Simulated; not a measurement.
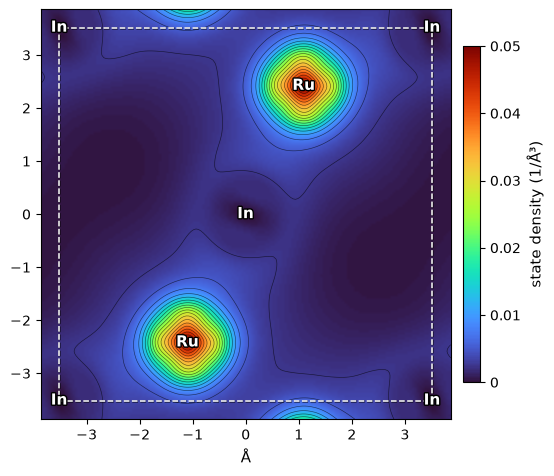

Figure. In$_{3}$Ru. Density of the Kohn–Sham states from −9.6 to 0.0 eV about the valence-band maximum (the whole upper valence band), scaled to one electron a cell: a map on the (001) plane of the conventional cell.

Space group P4_2/mnm. The cell comes from a database of computed structures, not from a measurement.

Level of theory: DFT r2SCAN, scalar-relativistic, plane waves, PAW.

In a PAW calculation such maps are meaningful between the atoms, not at the nuclei.

```
CELL_PARAMETERS angstrom
7.02862 0.00000 0.00000
0.00000 7.02862 0.00000
0.00000 0.00000 7.31361
ATOMIC_POSITIONS crystal
In 0.15528 0.15528 0.26350
In 0.65528 0.34472 0.76350
In 0.15528 0.15528 0.73650
In 0.84472 0.84472 0.73650
In 0.65528 0.34472 0.23650
In 0.50000 0.00000 0.00000
In 0.00000 0.50000 0.00000
In 0.34472 0.65528 0.76350
In 0.34472 0.65528 0.23650
In 0.84472 0.84472 0.26350
In 0.50000 0.00000 0.50000
In 0.00000 0.50000 0.50000
Ru 0.65590 0.65590 0.00000
Ru 0.15590 0.84410 0.50000
Ru 0.84410 0.15590 0.50000
Ru 0.34410 0.34410 0.00000
```

Q: What is the character of these states?

A: Projected on a minimal set of atomic orbitals (Löwdin), they are Ru 4d (45 %), In 5p (30 %) and In 5s (20 %).
In space (atomic cells sized by Bader volumes) the density divides as In about 55 % and Ru about 45 %.
The group holds 68 electrons when full, in the cell of the calculation (16 atoms).

Of two timed runs behind this (inputs of 16 atoms), the shorter needed 2 min of wall time and the longer 3.4 min, on 4 threads of Arm Neoverse N1. Launch command: `dft run input.yaml --threads 4 --pin off --max-ram 8192MiB --backend cpu --events-out ev --progress --plain --runs-dir out`. The hosts were shared, and the program was a development build.
